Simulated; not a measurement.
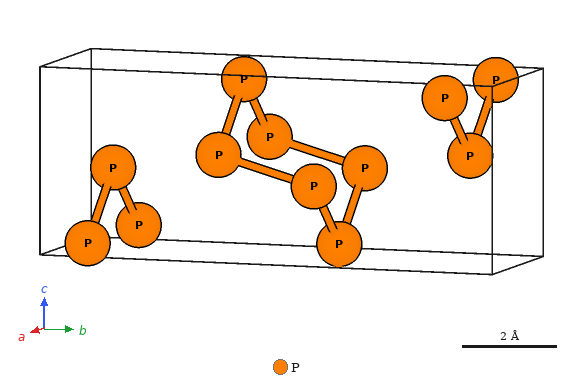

Crystal structure, ball-and-stick style, seen slightly off an axis. The conventional unit cell is drawn as a box.

Edges and angles: a = 3.317 Å, b = 10.291 Å, c = 4.071 Å, α = 90.00°, β = 90.00°, γ = 90.00°.

Bond cut-offs: P–P up to 2.48 Å (cut-off distances).

How many atoms count towards one cell?

8 (phosphorus), counting shared atoms by their share.

Which Bravais lattice does it have?

Base-centred orthorhombic.

What is the Hermann-Mauguin symbol of the space group?

Cmce (No. 64), with P on 8f.

Describe the connectivity.

The bonds build P layers parallel to (010).

Its origin is a structure as deposited in the Crystallography Open Database. The cell was then strained or its atoms displaced on purpose. A calculation with the program used it as input.

Run time: the PBEsol single point behind this (4 atoms in its input) needed 8.2 s of wall time on 2 threads of AMD EPYC 9R45 (Zen 5), with a peak memory of 0.73 GiB. The host was shared, and the program was a development build.
